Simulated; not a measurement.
CoGe

```yaml
crystal:
  lattice:
    - [0.00000, 4.56754, -0.02284]
    - [-4.56754, 0.00000, 0.00000]
    - [0.00000, -0.02284, 4.56754]
  atoms:
    - { symbol: Co, position: [0.88832, 0.86168, 0.13832] }
    - { symbol: Co, position: [0.61168, 0.63832, 0.63832] }
    - { symbol: Co, position: [0.11168, 0.36168, 0.86168] }
    - { symbol: Co, position: [0.38832, 0.13832, 0.36168] }
    - { symbol: Ge, position: [0.59006, 0.15994, 0.84006] }
    - { symbol: Ge, position: [0.90994, 0.34006, 0.34006] }
    - { symbol: Ge, position: [0.40994, 0.65994, 0.15994] }
    - { symbol: Ge, position: [0.09006, 0.84006, 0.65994] }
```

Space group P2₁; a structure from a database of computed crystals, not necessarily the ambient phase; changed on purpose from its base cell (strain -0.0100 x Voigt [0, 0, 0, 1, 0, 0], atoms carried along); computed without spin polarisation.

Theory: DFT PBEsol, scalar-relativistic, plane waves, PAW.

**Predict the electron localisation function between the atoms.**

Co–Ge (2.36 Å): the ELF is about 0.40 at the midpoint.
Co–Ge (2.57 Å): the ELF is about 0.40 at the midpoint.

**Does the calculation make it a metal, or give it a gap?**

It has no gap at the Fermi level at this level of theory.

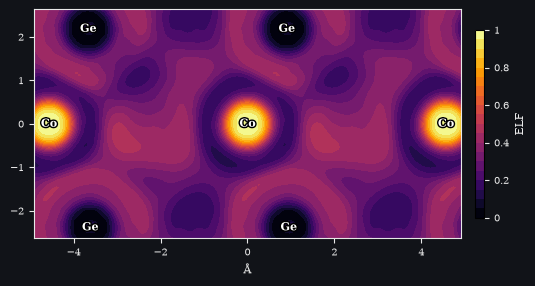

Computed electron localisation function on the (010) plane of the conventional cell. Atoms just off the plane (Ge, 0.9 Å away) can leave unmarked features too.

In a PAW calculation such maps are meaningful between the atoms, not at the nuclei.

Timing: the PBEsol single point behind this (8 atoms in its input) took 62 s of wall time on 2 threads of Intel Xeon 6975P-C (Granite Rapids), with a peak memory of 1.7 GiB. Launch command: `dft run input.yaml --threads 2 --pin off --max-ram 5120MiB --backend cpu --events-out ev --progress --plain --runs-dir out`. The host was shared, so the time is rough. The program was a development build.
